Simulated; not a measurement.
# From TaN to TaC

System: TaN (Fm-3m, 2 atoms in the cell).
Method of run A: DFT r2SCAN, scalar-relativistic, plane waves, PAW, no spin polarisation.
System of run B: TaC (Fm-3m, 2 atoms in the cell).

On run A: The structure was made by swapping elements on the sites of another compound; it need not be a known phase. On run B: The structure was made by swapping elements on the sites of another compound; it need not be a known phase. It belongs to a series of runs on one base structure; here: Hf -> Ta, N -> C on all its sites. Text and figures count atoms from 1; the logs count them from 0 in places.

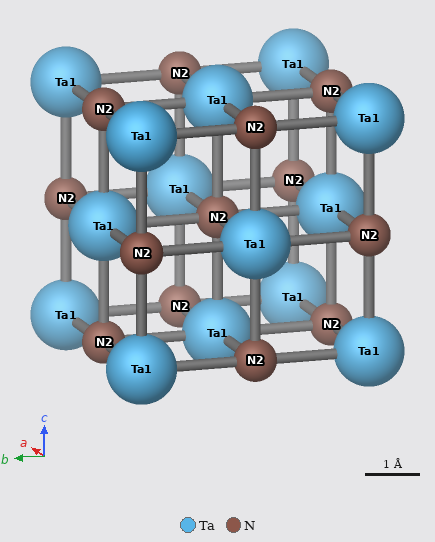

**Figure 1.** The input geometry (ball-and-stick view of the cell 4 times as large as that of the calculation, set on its symmetry axes, seen at an oblique angle; atoms are numbered from 1 in the order of the input).

## The input, run A
```yaml
crystal:
  lattice:
    - [0.0, 2.2321080172, 2.2321080172]
    - [2.2321080172, 0.0, 2.2321080172]
    - [2.2321080172, 2.2321080172, 0.0]
  atoms:
    - { symbol: Ta, position: [0.0, 0.0, 0.0] }
    - { symbol: "N", position: [0.5, 0.5, 0.5] }
basis:
  ecutwfc: 500
kpoints:
  mp_grid: { grid: [8, 8, 8] }
hamiltonian:
  xc: r2scan
scf:
  occupations: { method: gaussian, width: 0.1 }
output:
  forces: true
  stress: true
  eigenvalues: true
```

Launched with:
```bash
dft run input.yaml --threads 1 --pin off --max-ram 2560MiB --backend cpu --events-out ev --progress --plain --runs-dir out
```

Hardware: 1 thread of Oxide Virtual Turin-like (Zen 5), 32 GiB of memory available, shared host.

## Output, shortened to warnings, some set-up lines, iterations and results (run A)
```
Basis set: ecut = 500 eV, 537 PW (Γ), exchange–correlation on 96×96×96 points (64 copies of the dense FFT grid, shifted against one another)
Symmetry: 48 space group operations
k-points: 29 of 512
Initial density: superposition of atomic densities (neutral atoms: chi_scale 0, normalization atom), corrected by the library's trained network
[...]
SCF iter   1: F=—  HF=-10330.919549 eV  |F-HF|=—  |Δ(HF+E_count)|=         —  Δρ=7.84e-3  dr2=5.46e-3  dr2_τ=1.17e-1  ethr=1.77e-3  ⟨swp⟩=5.8  Hψ=4759  notcnv=0  defer=2
SCF iter   2: F=—  HF=-10330.984310 eV  |F-HF|=—  |Δ(HF+E_count)|=   6.48e-2  Δρ=5.28e-3  dr2=2.48e-3  dr2_τ=2.32e-4  ethr=3.03e-5  ⟨swp⟩=2.0  Hψ=1123  notcnv=0  defer=66
SCF iter   3: F=—  HF=-10330.985834 eV  |F-HF|=—  |Δ(HF+E_count)|=   1.52e-3  Δρ=3.23e-3  dr2=2.48e-3  dr2_τ=1.37e-4  ethr=1.38e-5  ⟨swp⟩=3.0  Hψ=711  notcnv=0  defer=66
SCF iter   4: F=—  HF=-10330.985594 eV  |F-HF|=—  |Δ(HF+E_count)|=   2.40e-4  Δρ=1.64e-3  dr2=3.60e-4  dr2_τ=1.08e-4  ethr=1.38e-5  ⟨swp⟩=2.1  Hψ=559  notcnv=0  defer=66
SCF iter   5: F=—  HF=-10330.985536 eV  |F-HF|=—  |Δ(HF+E_count)|=   5.83e-5  Δρ=6.86e-4  dr2=4.05e-5  dr2_τ=3.01e-6  ethr=2.00e-6  ⟨swp⟩=1.6  Hψ=489  notcnv=0  defer=66
SCF iter   6: F=—  HF=-10330.985544 eV  |F-HF|=—  |Δ(HF+E_count)|=   7.71e-6  Δρ=2.49e-4  dr2=6.32e-6  dr2_τ=4.66e-7  ethr=2.25e-7  ⟨swp⟩=1.9  Hψ=565  notcnv=0  defer=66
SCF iter   7: F=—  HF=-10330.985546 eV  |F-HF|=—  |Δ(HF+E_count)|=   2.51e-6  Δρ=8.40e-5  dr2=1.34e-6  dr2_τ=5.13e-8  ethr=3.51e-8  ⟨swp⟩=2.0  Hψ=658  notcnv=0  defer=66
SCF iter   8: F=-10330.985547 eV  HF=-10330.985547 eV  |F-HF|=3.34e-8  |Δ(HF+E_count)|=   1.28e-7  Δρ=1.76e-5  dr2=7.25e-8  dr2_τ=2.26e-9  ethr=5.56e-10  ⟨swp⟩=7.3  Hψ=2319  …
SCF 1 converged in 8 iterations: F = -10330.985547 eV  dr2 = 7.25e-8
SCF converged after 8 iterations
Free energy (F): -10330.985547 eV
Harris-Foulkes:  -10330.985547 eV  (|F-HF|=3.34e-8)
Internal energy: -10330.982578 eV  (E = F + TS)
E sigma→0 (E₀):  -10330.984062 eV
Entropy (-TS):   -0.002968 eV (-1.484 meV/atom)
Fermi energy:    20.795347 eV
--- Per-component energies (eV) ---
  E_band       = -76.605839
  E_kinetic    = 499.833604
  E_local      = -614.936272  (includes V_loc(G=0)·N_el)
  E_nonlocal   = 59.031502
  E_hartree    = 205.443099
  E_xc         = -264.807432
  E_vxc        = -307.292042  (∫ρ·V_xc dr)
  E_paw        = -8551.772232  (= ΣΔE_a)
  E_vpaw       = -140.027244  (= ΣTr[D̂ρ^β])
  E_aug_tail   = 0.000084  (compensation charges beyond the density's cutoff)
  E_vtau       = 15.895762  (kinetic-family band-sum trace: ∫τ·v_τ [+ j·A + Jᵃ·Aᵃ] dr)
  E_ewald      = -1662.989087
  E_core_change = -0.785845  (= ΣΔE_core)
  E_smearing   = -0.002968  (= −TS)
  E_closure    = 0.000000  (closes the sum)
  Σ components = -10330.985547   (vs F -10330.985547, Δ=0.00e0)
--- Forces (eV/Å), atoms counted from 1 ---
  atom   1  Ta    -0.00000000     0.00000000     0.00000000
  atom   2  N      0.00000000    -0.00000000     0.00000000
  max |Σ_I F_I| component: 8.02e-30 eV/Å
--- Stress (GPa, compression-positive) ---
      -14.422626       0.000000       0.000000
       -0.000000     -14.422626      -0.000000
        0.000000      -0.000000     -14.422626
  P = ⅓ Tr σ = -14.4226 GPa (-144.226 kbar)
```

The input of run B differs as follows (lines with − go, lines with + come):
```diff
-    - [0.0, 2.2321080172, 2.2321080172]
-    - [2.2321080172, 0.0, 2.2321080172]
-    - [2.2321080172, 2.2321080172, 0.0]
+    - [0.0, 2.2627375552, 2.2627375552]
+    - [2.2627375552, 0.0, 2.2627375552]
+    - [2.2627375552, 2.2627375552, 0.0]
-    - { symbol: "N", position: [0.5, 0.5, 0.5] }
+    - { symbol: C, position: [0.5, 0.5, 0.5] }
```

How does run B compare with run A?

The total energies belong to different systems, so their difference says nothing on which is more stable or more accurate. The pressure goes from −14.42 to −13.12 GPa. The volume per atom goes from 11.12 to 11.59 Å³. The SCF takes 7 iterations against 8. The plane waves at Γ go from 537 to 609.

## Output, shortened to warnings, some set-up lines, iterations and results (run B)
```
Basis set: ecut = 500 eV, 609 PW (Γ), exchange–correlation on 96×96×96 points (64 copies of the dense FFT grid, shifted against one another)
Symmetry: 48 space group operations
k-points: 29 of 512
Initial density: superposition of atomic densities (neutral atoms: chi_scale 0, normalization atom), corrected by the library's trained network
[...]
SCF iter   1: F=—  HF=-10197.279079 eV  |F-HF|=—  |Δ(HF+E_count)|=         —  Δρ=7.05e-3  dr2=6.53e-3  dr2_τ=1.37e-1  ethr=1.77e-3  ⟨swp⟩=5.8  Hψ=2123  notcnv=0
SCF iter   2: F=—  HF=-10197.319205 eV  |F-HF|=—  |Δ(HF+E_count)|=   4.01e-2  Δρ=4.47e-3  dr2=1.72e-3  dr2_τ=3.43e-4  ethr=3.84e-5  ⟨swp⟩=2.0  Hψ=858  notcnv=0  defer=9
SCF iter   3: F=—  HF=-10197.320481 eV  |F-HF|=—  |Δ(HF+E_count)|=   1.28e-3  Δρ=1.23e-3  dr2=4.47e-4  dr2_τ=8.29e-5  ethr=1.01e-5  ⟨swp⟩=2.2  Hψ=527  notcnv=0  defer=9
SCF iter   4: F=—  HF=-10197.320452 eV  |F-HF|=—  |Δ(HF+E_count)|=   2.97e-5  Δρ=6.06e-4  dr2=1.04e-4  dr2_τ=5.04e-6  ethr=2.63e-6  ⟨swp⟩=2.0  Hψ=505  notcnv=0  defer=9
SCF iter   5: F=—  HF=-10197.320434 eV  |F-HF|=—  |Δ(HF+E_count)|=   1.80e-5  Δρ=5.76e-5  dr2=4.63e-7  dr2_τ=2.24e-7  ethr=6.13e-7  ⟨swp⟩=2.0  Hψ=483  notcnv=0  defer=9
SCF iter   6: F=—  HF=-10197.320438 eV  |F-HF|=—  |Δ(HF+E_count)|=   4.27e-6  Δρ=2.05e-5  dr2=4.49e-8  dr2_τ=1.89e-9  ethr=5.88e-10  ⟨swp⟩=7.0  Hψ=1853  notcnv=0
SCF iter   7: F=-10197.320438 eV  HF=-10197.320438 eV  |F-HF|=7.12e-9  |Δ(HF+E_count)|=   2.38e-7  Δρ=9.12e-6  dr2=2.05e-8  dr2_τ=4.44e-10  ethr=2.64e-10  ⟨swp⟩=2.9  Hψ=1412  …
SCF 1 converged in 7 iterations: F = -10197.320438 eV  dr2 = 2.05e-8
SCF converged after 7 iterations
Free energy (F): -10197.320438 eV
Harris-Foulkes:  -10197.320438 eV  (|F-HF|=7.12e-9)
Internal energy: -10197.315463 eV  (E = F + TS)
E sigma→0 (E₀):  -10197.317951 eV
Entropy (-TS):   -0.004975 eV (-2.487 meV/atom)
Fermi energy:    19.285482 eV
--- Per-component energies (eV) ---
  E_band       = -95.296318
  E_kinetic    = 454.697009
  E_local      = -581.602629  (includes V_loc(G=0)·N_el)
  E_nonlocal   = 40.025652
  E_hartree    = 195.824289
  E_xc         = -252.375690
  E_vxc        = -287.678606  (∫ρ·V_xc dr)
  E_paw        = -8523.350422  (= ΣΔE_a)
  E_vpaw       = -126.713273  (= ΣTr[D̂ρ^β])
  E_aug_tail   = 0.000094  (compensation charges beyond the density's cutoff)
  E_vtau       = 14.326855  (kinetic-family band-sum trace: ∫τ·v_τ [+ j·A + Jᵃ·Aᵃ] dr)
  E_ewald      = -1529.752712
  E_core_change = -0.781054  (= ΣΔE_core)
  E_smearing   = -0.004975  (= −TS)
  E_closure    = 0.000000  (closes the sum)
  Σ components = -10197.320438   (vs F -10197.320438, Δ=0.00e0)
--- Forces (eV/Å), atoms counted from 1 ---
  atom   1  Ta    -0.00000000     0.00000000    -0.00000000
  atom   2  C      0.00000000    -0.00000000     0.00000000
  max |Σ_I F_I| component: 4.27e-30 eV/Å
--- Stress (GPa, compression-positive) ---
      -13.116596      -0.000000      -0.000000
       -0.000000     -13.116596       0.000000
       -0.000000       0.000000     -13.116596
  P = ⅓ Tr σ = -13.1166 GPa (-131.166 kbar)
```

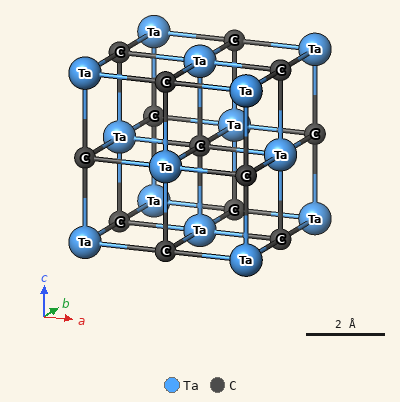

**Figure 2.** The input structure of run B (ball-and-stick view of the cell 4 times as large as that of the calculation, set on its symmetry axes, seen slightly off an axis).

## The two runs side by side

```csv
quantity,run A,run B
outcome,converged,converged
free energy per atom (eV),−5165.4928,−5098.6602
"energy per atom, smearing taken to zero (eV)",−5165.4920,−5098.6590
gap on the mesh (eV),0.00,0.00
pressure (GPa),−14.42,−13.12
volume per atom (Å³),11.12,11.59
largest force (eV/Å),0.000,0.000
SCF iterations,8,7
irreducible k-points,29,29
plane waves at Γ,537,609
wall time (shared host),1.8 s,1.2 s
```

For both runs: Spin–orbit coupling is left out, which matters for Ta. For run A: The cell is under a tension of 14.4 GPa at this level, so it is not at its volume of zero pressure. For run B: The cell is under a tension of 13.1 GPa at this level, so it is not at its volume of zero pressure.
